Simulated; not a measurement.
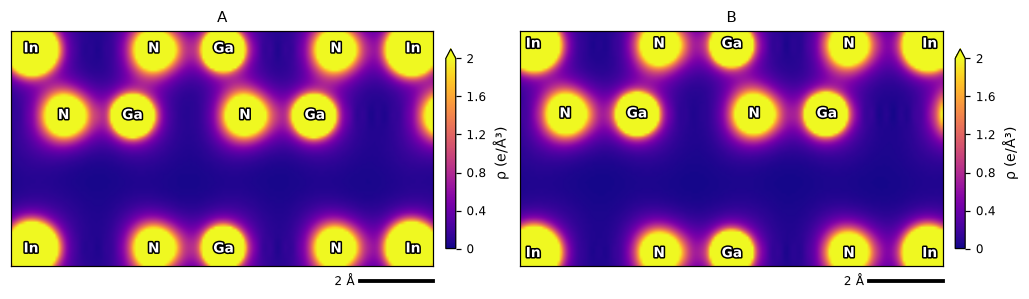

InGa$_{3}$N$_{4}$. The valence charge density (pseudo) of two cells that differ in size and shape, on the (110) plane of each (indices in the axes of the calculation cell), at one length scale and on one colour scale: B has 12.8 Å³ an atom and A 11.3.

Level of theory: DFT PBE, scalar-relativistic, plane waves, PAW.

Core electrons are frozen (PAW), and the valence fields are smoothed inside the atomic spheres.

Question: What changes from the larger cell to the smaller?

Answer: From the larger cell to the smaller, the shortest Ga–N contact goes from 1.95 to 1.87 Å, and the density at its midpoint from 0.72 to 0.89 e/Å³; In–N goes from 2.10 to 2.03 Å, and the density at its midpoint from 0.65 to 0.74 e/Å³; the pressure goes from 0.0 to 26 GPa; the Kohn–Sham gap goes from 0.59 eV to 1.0 eV.

Wall times with 8 atoms in the input: PBE fixed-volume relaxation, 64 s; PBE single point, 2.4 min. They ran on 2 threads of Arm Neoverse V1. Each time covers all that its run computed. The hosts were shared, so the times are rough. The program was a development build.
